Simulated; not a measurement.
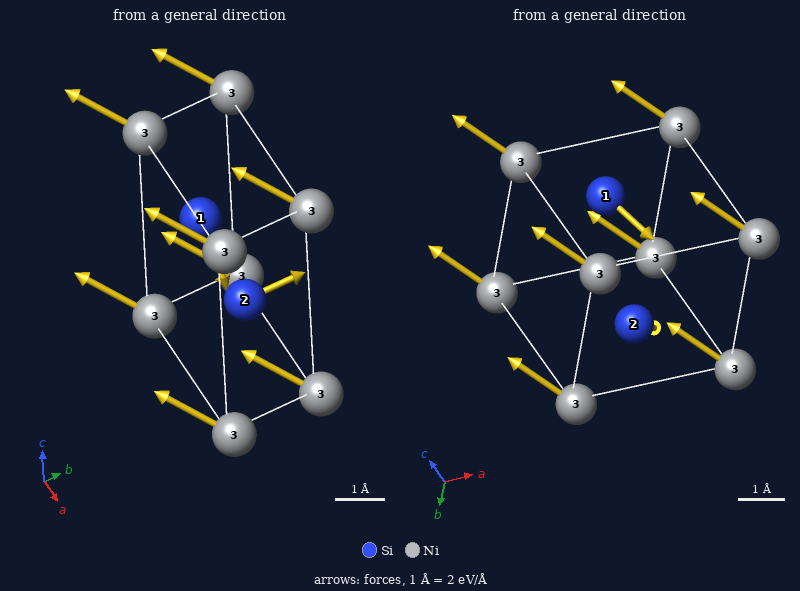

The crystal in a spheres-only representation, seen from two general directions. The cell (the run's own, in a reduced setting) is outlined; an atom on or near a face, edge or corner is repeated at each equivalent position. The arrows are the computed forces on the atoms.

System: Si$_{2}$Ni. Results below were computed with DFT PBE, scalar-relativistic, plane waves, PAW; the settings were a cutoff energy of 420 eV, k-points about 0.17 Å⁻¹ apart, Gaussian smearing of 0.05 eV, collinear spins.

Is the structure at rest?

No. The atoms still feel forces of up to about 3 eV/Å, far above a usual threshold of 0.01 to 0.03 eV/Å.

Find the atom with the largest force.

Ni3, about 3 eV/Å.

How large is the mean force on each element?

Mean magnitudes: about Si 2.2 eV/Å, Ni 3 eV/Å.

Origin of the cell: a structure as deposited in the Crystallography Open Database. The cell was then strained or its atoms displaced on purpose. A calculation with the program used it as input.

Timing: the PBE single point behind this (3 atoms in its input) took 42 s of wall time on 4 threads of Arm Neoverse V2, with a peak memory of 1.4 GiB. The host was shared with other jobs. The program was a development build.
